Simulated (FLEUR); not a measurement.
## A series of single points on NbP

System: NbP (I4₁md, 4 atoms in the cell).
Method: Kohn-Sham DFT of a periodic cell, PBEsol, all-electron, no spin polarisation (FLEUR MaX-R8.1 (later development tree)).

The 5 runs differ only in the geometry, by an even scaling of the cell at fixed fractional positions. The structure derives from a Materials Project entry.

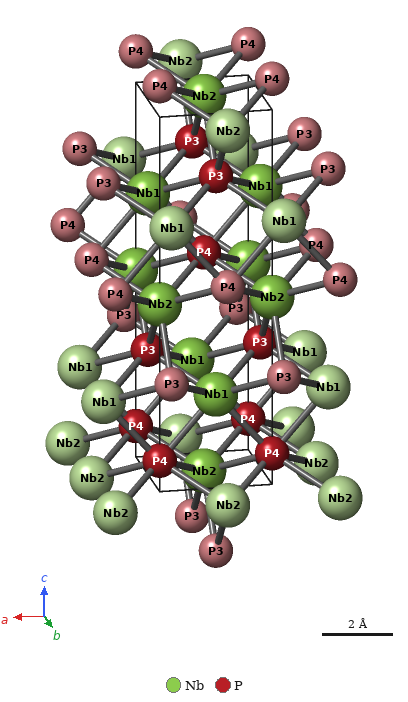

Figure 1. The structure of run 3 (ball-and-stick view of the cell 2 times as large as that of the calculation, set on its symmetry axes, seen at an oblique angle; neighbours outside the cell are drawn fainter; atoms are numbered from 1 in the order of the input). An atom can appear more than once, as a periodic image.

### Input of run 3
```
<?xml version="1.0" encoding="UTF-8" standalone="no"?>
<fleurInput fleurInputVersion="0.39">
   <comment>
      NbP                                                                                                 
   </comment>
   <calculationSetup>
      <cutoffs Kmax="5.3" Gmax="16.4" GmaxXC="16.4" numbands="0"/>
      <scfLoop itmax="60" minDistance="0.00001" maxIterBroyd="15" imix="Anderson" alpha="0.05" precondParam="0.0" spinf="2.0" sdNocoIR="T"/>
      <coreElectrons ctail="T" frcor="F" kcrel="0" coretail_lmax="0"/>
      <xcFunctional name="PBEs" relativisticCorrections="F"/>
      <magnetism jspins="1"/>
      <soc l_soc="F" theta="0.0" phi="0.0" spav="F"/>
      <expertModes spex="0" secvar="F"/>
      <geometryOptimization l_f="F" forcealpha="1.0" forcemix="BFGS" epsdisp="0.0005" epsforce="0.0002"/>
      <ldaU l_linMix="F" mixParam="0.05" spinf="1.0"/>
   </calculationSetup>
   <cell>
      <bzIntegration valenceElectrons="48.0" mode="hist" fermiSmearingEnergy="0.00183747">
         <kPointListSelection listName="default-1"/>
         <!-- k-points included here -->
         <xi:include xmlns:xi="http://www.w3.org/2001/XInclude" href="kpts.xml"> </xi:include>
      </bzIntegration>
      <!-- symmetry operations included here -->
      <xi:include xmlns:xi="http://www.w3.org/2001/XInclude" href="sym.xml"> </xi:include>
      <bulkLattice scale="0.9932883884">
         <bravaisMatrix>
            <row-1>   -3.1651462305397313     3.1651462305397313    10.8472323780282807</row-1>
            <row-2>    3.1651462305397313    -3.1651462305397313    10.8472323780282807</row-2>
            <row-3>    3.1651462305397313     3.1651462305397313   -10.8472323780282807</row-3>
         </bravaisMatrix>
      </bulkLattice>
   </cell>
   <atomSpecies>
      <species name="Niobium (Nb)" element="Nb" atomicNumber="41">
         <mtSphere radius="2.47" gridPoints="843" logIncrement="0.015"/>
         <atomicCutoffs lmax="10" lnonsphr="10"/>
         <electronConfig flipSpins="F">
            <coreConfig>(1s1/2) (2s1/2) (2p1/2) (2p3/2) (3s1/2) (3p1/2) (3p3/2) (3d3/2) (3d5/2)</coreConfig>
            <valenceConfig>(4s1/2) (4p1/2) (4p3/2) (5s1/2) (4d3/2) (4d5/2)</valenceConfig>
            <stateOccupation state="(5s1/2)" spinUp="0.500000" spinDown="0.500000"/>
            <stateOccupation state="(4d3/2)" spinUp="0.800000" spinDown="0.800000"/>
            <stateOccupation state="(4d5/2)" spinUp="1.200000" spinDown="1.200000"/>
         </electronConfig>
         <energyParameters s="5" p="5" d="4" f="4"/>
         <lo type="SCLO" l="0" n="4" eDeriv="0"/>
         <lo type="SCLO" l="1" n="4" eDeriv="0"/>
         <lo type="SCLO" l="1" n="4" eDeriv="1"/>
         <lo type="SCLO" l="2" n="4" eDeriv="2"/>
         <lo type="SCLO" l="3" n="4" eDeriv="2"/>
      </species>
      <species name="Phosphorous (P)" element="P" atomicNumber="15">
         <mtSphere radius="1.85" gridPoints="631" logIncrement="0.018"/>
         <atomicCutoffs lmax="8" lnonsphr="8"/>
         <electronConfig flipSpins="F">
            <coreConfig>(1s1/2) (2s1/2)</coreConfig>
            <valenceConfig>(2p1/2) (2p3/2) (3s1/2) (3p1/2) (3p3/2)</valenceConfig>
            <stateOccupation state="(3p1/2)" spinUp="0.500000" spinDown="0.500000"/>
            <stateOccupation state="(3p3/2)" spinUp="1.000000" spinDown="1.000000"/>
         </electronConfig>
         <energyParameters s="3" p="3" d="3" f="4"/>
         <lo type="SCLO" l="1" n="2" eDeriv="0"/>
         <lo type="SCLO" l="0" n="3" eDeriv="2"/>
         <lo type="SCLO" l="2" n="3" eDeriv="2"/>
         <lo type="SCLO" l="3" n="4" eDeriv="2"/>
      </species>
   </atomSpecies>
   <atomGroups>
      <atomGroup species="Niobium (Nb)">
         <relPos label="                   1">.2498808000 -.2501192000 1.000/2.000</relPos>
         <relPos label="                   2">.4998808000 .4998808000 .0000000000</relPos>
         <force calculate="T" relaxXYZ="TTT"/>
      </atomGroup>
      <atomGroup species="Phosphorous (P)">
         <relPos label="                   3">-.1672522300 .3327477700 1.000/2.000</relPos>
         <relPos label="                   4">.0827477700 .0827477700 .0000000000</relPos>
         <force calculate="T" relaxXYZ="TTT"/>
      </atomGroup>
   </atomGroups>
   <output dos="F" band="F" slice="F">
      <checks vchk="F" cdinf="F"/>
      <bandDOS minEnergy="-.5*Htr" maxEnergy="0.5*Htr" sigma="0.015" storeEVData="T"/>
      <vacuumDOS vacdos="F" integ="F" star="F" nstars="0" locx1="0.0" locy1="0.0" locx2="0.0" locy2="0.0" nstm="0" tworkf="0.0"/>
      <unfoldingBand unfoldBand="F" supercellX="1" supercellY="1" supercellZ="1"/>
      <plotting iplot="0" polar="F">
         <plot TwoD="T" vec1="  1.0  0.0  0.0" vec2="  0.0  1.0  0.0" vec3="  0.0  0.0  1.0" zero="  0.0  0.0  0.0" file="plot"/>
      </plotting>
      <chargeDensitySlicing numkpt="0" minEigenval="0.0" maxEigenval="0.0" nnne="0" pallst="F"/>
      <specialOutput eonly="F"/>
      <moessbauerParams electricFieldGradient="T" isomerShift="T" coreHyperfine="T" valenceHyperfine="T"/>
      <magneticCircularDichroism mcd="F" energyLo="-10.0" energyUp="0.0"/>
   </output>
  <!-- We include the file relax.xml here to enable relaxations (see documentation) -->
  <xi:include xmlns:xi="http://www.w3.org/2001/XInclude" href="relax.xml"> <xi:fallback/> </xi:include>
</fleurInput>
```

Command:
```bash
inpgen -f crystal.txt -profile fastHighL; mpirun -n 4 fleur_MPI -pe_per_kpt 1
```

Lattice vectors (Å) and fractional positions of run 3:
```
  -1.663682    1.663682    5.701583
   1.663682   -1.663682    5.701583
   1.663682    1.663682   -5.701583
Nb  0.249881  0.749881  0.500000
Nb  0.499881  0.499881  0.000000
P   0.832748  0.332748  0.500000
P   0.082748  0.082748 -0.000000
```

Run 4 has the same physical settings and fractional positions; its lattice vectors (Å) are:
```
  -1.674923    1.674923    5.740108
   1.674923   -1.674923    5.740108
   1.674923    1.674923   -5.740108
```

### Results, with one run withheld

| run | volume per atom (Å³) | free energy per atom, from the lowest run given (meV) |
| --- | --- | --- |
| 1 | 15.137 | 7.70 |
| 2 | 15.459 | 0.00 |
| 3 | 15.781 | 1.16 |
| 4 | 16.103 | ? |
| 5 | 16.425 | 26.49 |

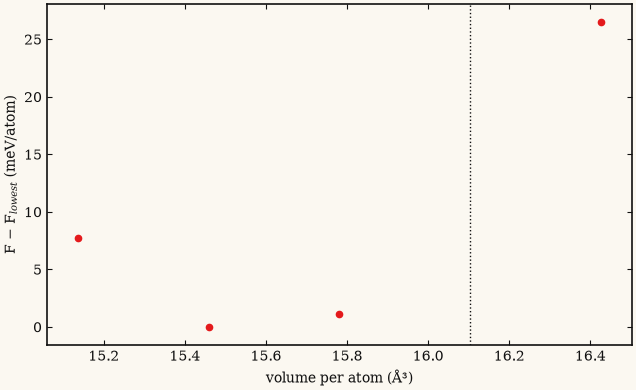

Figure 2. Free energy per atom of the runs given; the dotted line marks run 4.

Fit the runs given and predict run 4.

A quadratic polynomial in V^(−2/3) (the Birch–Murnaghan form), fitted to the 4 runs given, misses them by at most 0.01 meV per atom. With x = V^(−2/3) − 0.15957 Å⁻², it reads F = −0.029865 − 1338.8 x + 8.6866e+05 x² (meV per atom). At run 4 it gives 10.23 meV per atom, and the run itself gives 10.27. The fit has its minimum at 15.575 Å³ per atom, where V d²F/dV² gives 204 GPa. Cell shape and fractional positions are held, so this is the stiffness under even scaling; the relaxed bulk modulus wasn't computed.

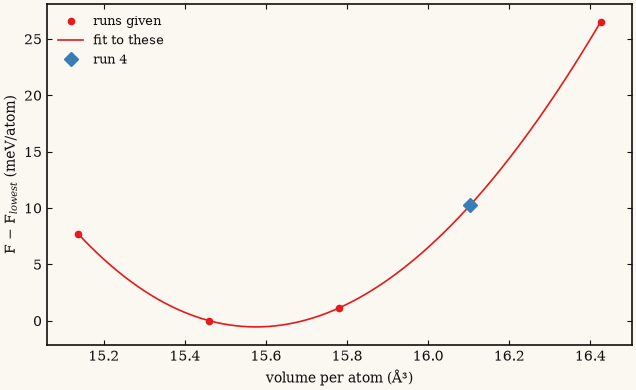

Figure 3. The fit and the withheld run.

### Output (run 4)
```
Welcome to FLEUR        (www.flapw.de)
      MaX-Release 8.1          (www.max-centre.eu)

 ========== k-point set info ==========
 Selected k-point list: default-1
 k-point list type: mesh
 11 x 11 x 11
 Number of k points: 126

 ------------Calculation Setup---------------------------
 Number of MPI-tasks      :            4
 Number of PE/node        :            4
 Number of OMP-threads    :            1
 Using exactly            1  PE per kpt
 k-points in parallel     :            4
 Using exactly            1  PE per kpt
 Using exactly            1  PE per kpt
 Using exactly            1  PE per kpt
 pe's per k-point         :            1
 No of k-point loops      :           31
 Info/Warning             : your k-point parallelism is not fully load-balanced
 Eigenvalue solver        :       lapack
 Number of basis functions:         1251
 Approximate size of matrices (H+S) per k-point:         0.047 GB
 --------------------------------------------------------

 Iteration:     1   Distance:      14.47203912 me/bohr^3

 Iteration:     2   Distance:      12.55341562 me/bohr^3

 Iteration:     3   Distance:       5.11866076 me/bohr^3

 Iteration:     4   Distance:       6.99489578 me/bohr^3

 Iteration:     5   Distance:       1.65880425 me/bohr^3

 Iteration:     6   Distance:       0.20666105 me/bohr^3

 Iteration:     7   Distance:       0.13018357 me/bohr^3

 Iteration:     8   Distance:       0.03016639 me/bohr^3

 Iteration:     9   Distance:       0.02836567 me/bohr^3

 Iteration:    10   Distance:       0.00295004 me/bohr^3

 Iteration:    11   Distance:       0.00070503 me/bohr^3

 Iteration:    12   Distance:       0.00060940 me/bohr^3

 Iteration:    13   Distance:       0.00013153 me/bohr^3

 Iteration:    14   Distance:       0.00006934 me/bohr^3

 Iteration:    15   Distance:       0.00001107 me/bohr^3

 Iteration:    16   Distance:       0.00001036 me/bohr^3

 Iteration:    17   Distance:       0.00000405 me/bohr^3

 Reset of history

 ********************************************************************
 Run finished successfully
 Stop message:
   Structural relaxation: new displacements generated
 ********************************************************************
```

Cost: 3 of the runs behind this (PBEsol equation of state; inputs of 4 atoms) took 15 to 16 min of wall time each, on 4 MPI ranks of Arm Neoverse V1. The hosts were shared with other jobs.
